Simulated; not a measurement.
System: MnIn$_{2}$S$_{4}$.

MnIn$_{2}$S$_{4}$, 56 atoms, a = 10.60 Å, b = 10.60 Å, c = 10.60 Å, α = 90.00°, β = 90.00°, γ = 90.00°.

Space group Fd-3m; spin-polarised.

These are results of an electronic-structure code, DFT HSE06, scalar-relativistic, plane waves, PAW, not measurements.

Predict the valence pseudo-density, electron localisation function and spin density between the atoms.

Answer. Mn–S (2.41 Å): ρ at the midpoint is about 0.46 e/Å³; the ELF peaks at about 0.90 in the valence shell of S, 0.8 Å from its nucleus, and is about 0.50 at the midpoint.
In–S (2.59 Å): the density is about 0.4 e/Å³ at the midpoint; the ELF peaks at about 0.90 in the valence shell of S, 0.8 Å from its nucleus, and is about 0.45 at the midpoint.
The spin density sits on Mn: +4.3 μB (×4) and −4.3 μB (×4) in one cell of 56 atoms: antiferromagnetic in this solution, which needn't be the ground state, with every nearest magnetic neighbour opposed. The cell of the calculation (14 atoms) carries 0.0 μB of net spin moment.

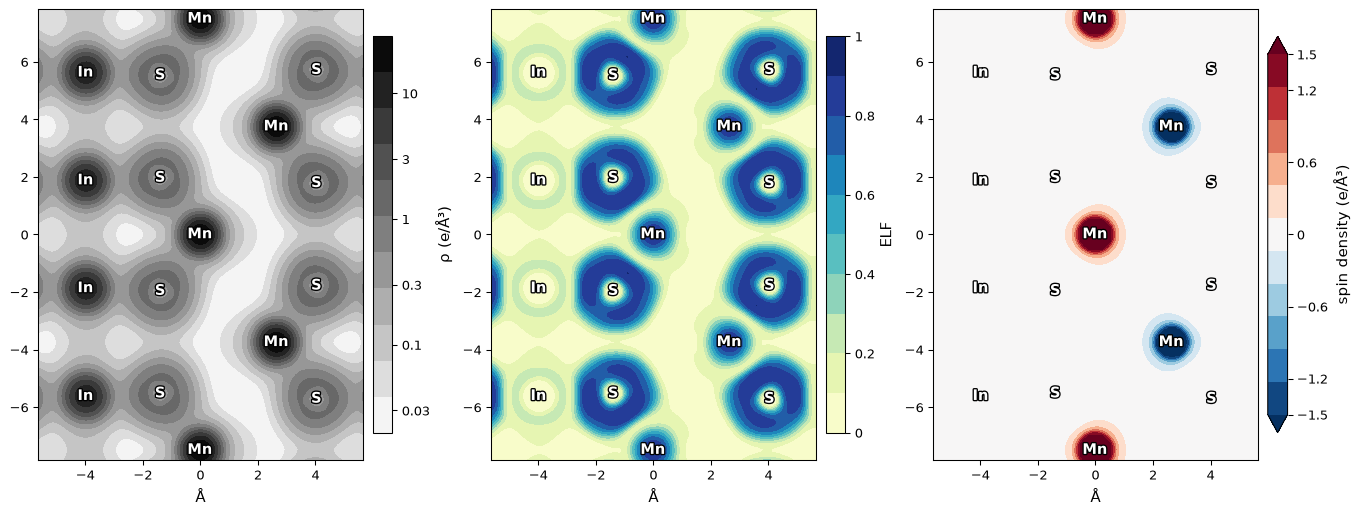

Computed valence pseudo-density, electron localisation function and spin density on the (011) plane of the cell of the magnetic structure, in this order. 

In a PAW calculation such maps are meaningful between the atoms, not at the nuclei.

The HSE06 single point behind this (14 atoms in its input) took 61 s on 8 threads of Intel Xeon 6975P-C (Granite Rapids), with a peak memory of 7.1 GiB. The command was `dft run input.yaml --threads 8 --pin off --max-ram 24576MiB --backend cpu --events-out ev --progress --plain --runs-dir out`. The host was shared with other jobs. The program was a development build.
